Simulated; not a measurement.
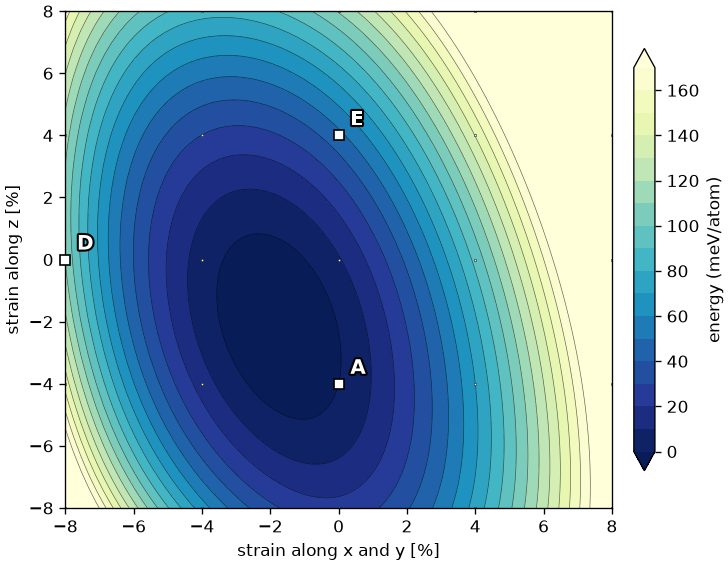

KScO2 (R-3m, No. 166; 4 atoms in the cell). 
- The cell is strained homogeneously, by one strain along x and y and another along z, with fractional coordinates fixed (x along [1 0 0], z along [0 0 1] of the conventional cell).
- First axis: strain along x and y. Second axis: strain along z.
- The grid has 5 × 5 points.
- Energies: meV/atom, counted from the lowest grid point.
- The reference cell is the one listed in the database, not relaxed at this level.
- Method: DFT LDA, scalar-relativistic, plane waves, PAW. Settings: cutoff 420 eV, k-mesh 9×9×9, gaussian smearing 0.05 eV, no spin polarisation.

The picture shows filled contours, dots at the grid points, one colour for all values above the top of the scale, lettered points. Between grid points the surface is interpolated.

### Is E the lowest point of the computed grid?

No. E lies 47 meV/atom above the lowest grid point, which is at strain along x and y = 0 %, strain along z = −4 %.

### Rank the lettered points by energy, lowest first.

A (0 meV/atom), E (47 meV/atom), D (110 meV/atom).
